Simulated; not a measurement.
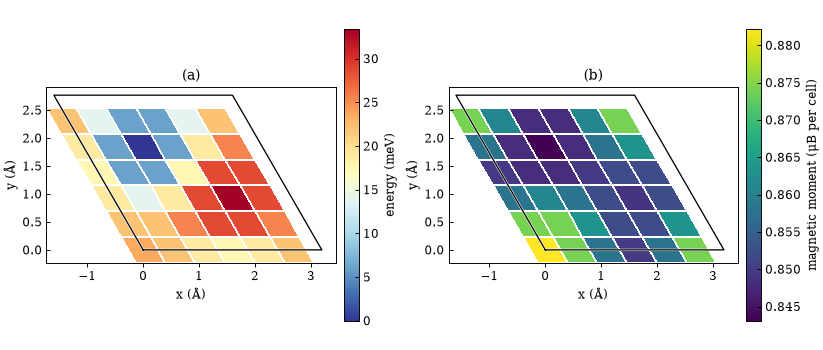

Cu on a GaN(111) slab cut from the F-43m phase, its upper half relaxed before the scan (16 atoms of substrate and one adsorbate in a 2 × 2 cell). Cu is moved over the surface cell at a fixed height above a rigid substrate; the origin of the map has the adsorbate above N9; the height is held at 3.10 Å. Places are given modulo a cell vector. The map is drawn in real space over the plane of the surface. The scan uses a 6 × 6 grid; 10 points were computed and 26 follow by symmetry. Places are given in fractions of the 1 × 1 surface cell. All energies are given in meV relative to the lowest grid point. At a fixed height the lowest place need not be the adsorption site. Theory: DFT PBE+D3(BJ), scalar-relativistic, plane waves, PAW. Settings: cutoff 420 eV, k-mesh 6×6×1, gaussian smearing 0.05 eV, spin-polarised.

Panel (a) is the energy; panel (b) is the computed magnetic moment, in μB per cell.

The picture shows one coloured cell a grid point, the outline of one cell of the plane.

**How does the magnetic moment vary over the map, and what is it at the lowest grid point?**

It runs from 0.84 μB per cell at the top site over a surface Ga atom, (2/6, 4/6) of the cell vectors to 0.88 μB per cell at the top site over a surface N atom, (0/6, 0/6) of the cell vectors. At the lowest grid point, the top site over a surface Ga atom, (2/6, 4/6) of the cell vectors, it is 0.84 μB per cell.

PAW datasets: the set soft_1.

The run behind this (17 atoms in its input) took 21 min on 4 threads of Arm Neoverse V1. Launch command: `dft run input.yaml --threads 4 --pin off --max-ram 12288MiB --backend cpu --events-out ev --progress --plain --runs-dir out`. The host was shared, and the program was a development build.
